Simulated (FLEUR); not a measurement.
# Energy of InPd along an even scaling of the cell

System: InPd (Pm-3m, 2 atoms in the cell).
Method: Kohn-Sham DFT of a periodic cell, PBEsol, all-electron, no spin polarisation (FLEUR MaX-R8.1 (later development tree)).

The 7 runs differ only in the geometry, by an even scaling of the cell at fixed fractional positions. The structure derives from a Materials Project entry.

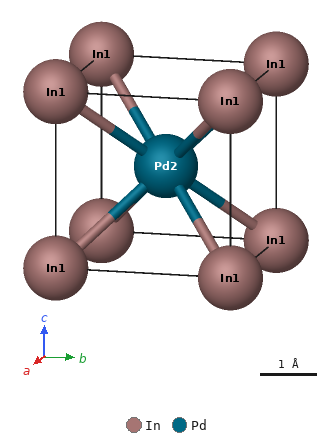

Figure 1. The structure of run 4 (ball-and-stick view of the cell of the calculation, seen slightly off an axis; atoms are numbered from 1 in the order of the input). An atom can appear more than once, as a periodic image.

## Input of run 4
```
<?xml version="1.0" encoding="UTF-8" standalone="no"?>
<fleurInput fleurInputVersion="0.39">
   <comment>
      InPd                                                                                                
   </comment>
   <calculationSetup>
      <cutoffs Kmax="4.3" Gmax="13.3" GmaxXC="13.3" numbands="0"/>
      <scfLoop itmax="60" minDistance="0.00001" maxIterBroyd="15" imix="Anderson" alpha="0.05" precondParam="0.0" spinf="2.0" sdNocoIR="T"/>
      <coreElectrons ctail="T" frcor="F" kcrel="0" coretail_lmax="0"/>
      <xcFunctional name="PBEs" relativisticCorrections="F"/>
      <magnetism jspins="1"/>
      <soc l_soc="F" theta="0.0" phi="0.0" spav="F"/>
      <expertModes spex="0" secvar="F"/>
      <geometryOptimization l_f="T" forcealpha="1.0" forcemix="BFGS" epsdisp="0.0005" epsforce="0.0002"/>
      <ldaU l_linMix="F" mixParam="0.05" spinf="1.0"/>
   </calculationSetup>
   <cell>
      <bzIntegration valenceElectrons="39.0" mode="hist" fermiSmearingEnergy="0.00183747">
         <kPointListSelection listName="default-1"/>
         <!-- k-points included here -->
         <xi:include xmlns:xi="http://www.w3.org/2001/XInclude" href="kpts.xml"> </xi:include>
      </bzIntegration>
      <!-- symmetry operations included here -->
      <xi:include xmlns:xi="http://www.w3.org/2001/XInclude" href="sym.xml"> </xi:include>
      <bulkLattice scale="1.0">
         <bravaisMatrix>
            <row-1>    6.1829661454471232     0.0000000000000000     0.0000000000000000</row-1>
            <row-2>    0.0000000000000000     6.1829661454471232     0.0000000000000000</row-2>
            <row-3>    0.0000000000000000     0.0000000000000000     6.1829661454471232</row-3>
         </bravaisMatrix>
      </bulkLattice>
   </cell>
   <atomSpecies>
      <species name="Indium (In)" element="In" atomicNumber="49">
         <mtSphere radius="2.28" gridPoints="777" logIncrement="0.017"/>
         <atomicCutoffs lmax="9" lnonsphr="9"/>
         <electronConfig flipSpins="F">
            <coreConfig>(1s1/2) (2s1/2) (2p1/2) (2p3/2) (3s1/2) (3p1/2) (3p3/2) (3d3/2) (3d5/2)</coreConfig>
            <valenceConfig>(4s1/2) (4p1/2) (4p3/2) (5s1/2) (4d3/2) (4d5/2) (5p1/2) (5p3/2)</valenceConfig>
            <stateOccupation state="(5p1/2)" spinUp="0.166667" spinDown="0.166667"/>
            <stateOccupation state="(5p3/2)" spinUp="0.333333" spinDown="0.333333"/>
         </electronConfig>
         <energyParameters s="5" p="5" d="4" f="4"/>
         <lo type="SCLO" l="0" n="4" eDeriv="0"/>
         <lo type="SCLO" l="1" n="4" eDeriv="0"/>
         <lo type="SCLO" l="1" n="4" eDeriv="1"/>
         <lo type="SCLO" l="2" n="4" eDeriv="2"/>
         <lo type="SCLO" l="3" n="4" eDeriv="2"/>
      </species>
      <species name="Palladium (Pd)" element="Pd" atomicNumber="46">
         <mtSphere radius="2.53" gridPoints="863" logIncrement="0.015"/>
         <atomicCutoffs lmax="10" lnonsphr="10"/>
         <electronConfig flipSpins="F">
            <coreConfig>(1s1/2) (2s1/2) (2p1/2) (2p3/2) (3s1/2) (3p1/2) (3p3/2) (3d3/2) (3d5/2)</coreConfig>
            <valenceConfig>(4s1/2) (4p1/2) (4p3/2) (5s1/2) (4d3/2) (4d5/2)</valenceConfig>
            <stateOccupation state="(5s1/2)" spinUp="0.500000" spinDown="0.500000"/>
            <stateOccupation state="(4d3/2)" spinUp="1.800000" spinDown="1.800000"/>
            <stateOccupation state="(4d5/2)" spinUp="2.700000" spinDown="2.700000"/>
         </electronConfig>
         <energyParameters s="5" p="5" d="4" f="4"/>
         <lo type="SCLO" l="0" n="4" eDeriv="0"/>
         <lo type="SCLO" l="1" n="4" eDeriv="0"/>
         <lo type="SCLO" l="1" n="4" eDeriv="1"/>
         <lo type="SCLO" l="2" n="4" eDeriv="2"/>
         <lo type="SCLO" l="3" n="4" eDeriv="2"/>
      </species>
   </atomSpecies>
   <atomGroups>
      <atomGroup species="Indium (In)">
         <relPos label="                   1">.0000000000 .0000000000 .0000000000</relPos>
         <force calculate="T" relaxXYZ="TTT"/>
      </atomGroup>
      <atomGroup species="Palladium (Pd)">
         <relPos label="                   2">1.000/2.000 1.000/2.000 1.000/2.000</relPos>
         <force calculate="T" relaxXYZ="TTT"/>
      </atomGroup>
   </atomGroups>
   <output dos="F" band="F" slice="F">
      <checks vchk="F" cdinf="F"/>
      <bandDOS minEnergy="-.5*Htr" maxEnergy="0.5*Htr" sigma="0.015" storeEVData="T"/>
      <vacuumDOS vacdos="F" integ="F" star="F" nstars="0" locx1="0.0" locy1="0.0" locx2="0.0" locy2="0.0" nstm="0" tworkf="0.0"/>
      <unfoldingBand unfoldBand="F" supercellX="1" supercellY="1" supercellZ="1"/>
      <plotting iplot="0" polar="F">
         <plot TwoD="T" vec1="  1.0  0.0  0.0" vec2="  0.0  1.0  0.0" vec3="  0.0  0.0  1.0" zero="  0.0  0.0  0.0" file="plot"/>
      </plotting>
      <chargeDensitySlicing numkpt="0" minEigenval="0.0" maxEigenval="0.0" nnne="0" pallst="F"/>
      <specialOutput eonly="F"/>
      <moessbauerParams electricFieldGradient="T" isomerShift="T" coreHyperfine="T" valenceHyperfine="T"/>
      <magneticCircularDichroism mcd="F" energyLo="-10.0" energyUp="0.0"/>
   </output>
  <!-- We include the file relax.xml here to enable relaxations (see documentation) -->
  <xi:include xmlns:xi="http://www.w3.org/2001/XInclude" href="relax.xml"> <xi:fallback/> </xi:include>
</fleurInput>
```

Command:
```bash
inpgen -f crystal.txt -profile fastHighL; fleur_MPI
```

Lattice vectors (Å) and fractional positions of run 4:
```
   3.271885    0.000000    0.000000
   0.000000    3.271885    0.000000
   0.000000    0.000000    3.271885
In  0.000000  0.000000  0.000000
Pd  0.500000  0.500000  0.500000
```

Run 6 has the same physical settings and fractional positions; its lattice vectors (Å) are:
```
   3.314941    0.000000    0.000000
   0.000000    3.314941    0.000000
   0.000000    0.000000    3.314941
```

## Results, with one run withheld

| run | volume per atom (Å³) | free energy per atom, from the lowest run given (meV) |
| --- | --- | --- |
| 1 | 16.462 | 11.61 |
| 2 | 16.813 | 2.27 |
| 3 | 17.163 | 0.00 |
| 4 | 17.513 | 3.87 |
| 5 | 17.863 | 12.81 |
| 6 | 18.214 | ? |
| 7 | 18.564 | 44.41 |

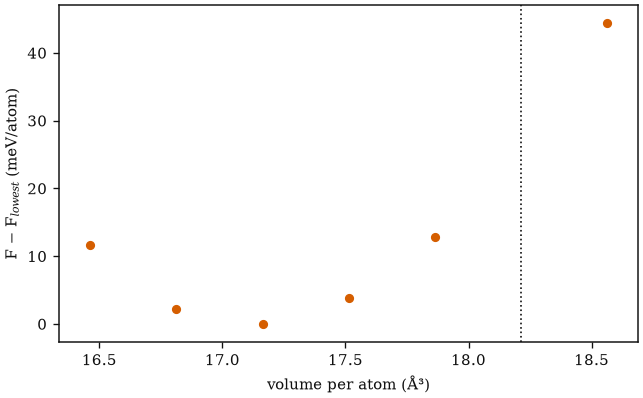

Figure 2. Free energy per atom of the runs given; the dotted line marks run 6.

Estimate the energy of run 6 from the others.

A cubic polynomial in V^(−2/3) (the Birch–Murnaghan form), fitted to the 6 runs given, misses them by at most 0.08 meV per atom. With x = V^(−2/3) − 0.14908 Å⁻², it reads F = 1.5956 − 2183 x + 7.1616e+05 x² + 3.8764e+06 x³ (meV per atom). At run 6 it gives 26.64 meV per atom, and the run itself gives 26.57. The fit has its minimum at 17.113 Å³ per atom, where V d²F/dV² gives 138 GPa: the bulk modulus at this level, since symmetry fixes the shape and the positions.

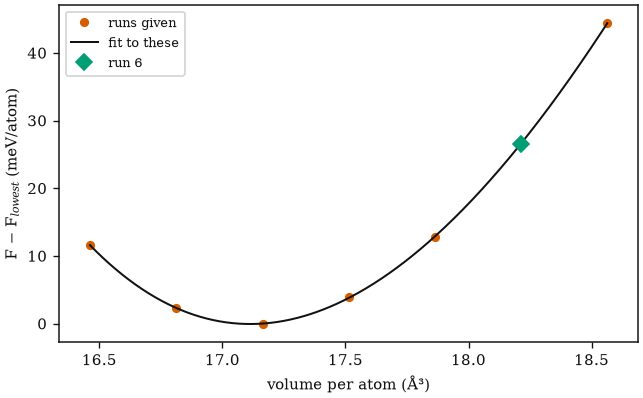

Figure 3. The fit and the withheld run.

## Output (run 6)
```
Welcome to FLEUR        (www.flapw.de)
      MaX-Release 8.1          (www.max-centre.eu)

 ========== k-point set info ==========
 Selected k-point list: default-1
 k-point list type: mesh
 8 x 8 x 8
 Number of k points: 35

 ------------Calculation Setup---------------------------
 Number of MPI-tasks      :            1
 Number of PE/node        :            1
 Number of OMP-threads    :            1
 Most efficient MPI parallelization for:
           1           5           7          35
 Additional eigenvalue parallelization possible
 Number of basis functions:          412
 Approximate size of matrices (H+S) per k-point:         0.003 GB
 --------------------------------------------------------

 Iteration:     1   Distance:       7.29637098 me/bohr^3

 Iteration:     2   Distance:       6.54312266 me/bohr^3

 Iteration:     3   Distance:       3.27774214 me/bohr^3

 Iteration:     4   Distance:       1.74443563 me/bohr^3

 Iteration:     5   Distance:       0.49247050 me/bohr^3

 Iteration:     6   Distance:       0.29827985 me/bohr^3

 Iteration:     7   Distance:       0.06890874 me/bohr^3

 Iteration:     8   Distance:       0.06559835 me/bohr^3

 Iteration:     9   Distance:       0.01079390 me/bohr^3

 Iteration:    10   Distance:       0.02396491 me/bohr^3

 Iteration:    11   Distance:       0.00094851 me/bohr^3

 Iteration:    12   Distance:       0.00081432 me/bohr^3

 Iteration:    13   Distance:       0.00014389 me/bohr^3

 Iteration:    14   Distance:       0.00000771 me/bohr^3

 ********************************************************************
 Run finished successfully
 Stop message:
   all done
 ********************************************************************
```

Wall time of the runs with 2 atoms in the input: PBEsol equation of state (6 runs), 38 to 44 s each; PBEsol single point, 66 s. They ran on one thread of Arm Neoverse V1. The times give a sense of scale, and aren't a controlled comparison. The hosts were shared with other jobs.
